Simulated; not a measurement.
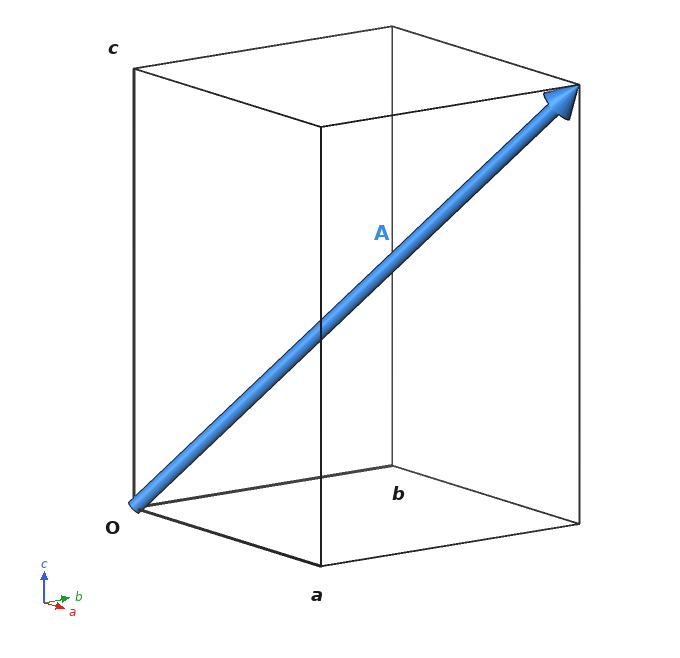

The arrow starts at a corner of the unit cell and ends on its surface; where a tip isn't a corner, dashed lines run from it parallel to the axes. Crystal: BaSrO2, the input geometry of an electronic-structure calculation (not necessarily at equilibrium). All values are computed from the atomic coordinates in the standard setting (tolerance 0.002 Å).

a = 3.842 Å, b = 3.842 Å, c = 5.428 Å, α = 90.00°, β = 90.00°, γ = 90.00°.

**Give [uvw] of the arrow.**

Arrow A runs from (0, 0, 0) to (1, 1, 1), so [1 1 1].

**How long is the vector ua + vb + wc?**

7.680 Å.

The LDA single point behind this (4 atoms in its input) took 7.6 s of wall time on one thread (processor not recorded). The program was a development build.
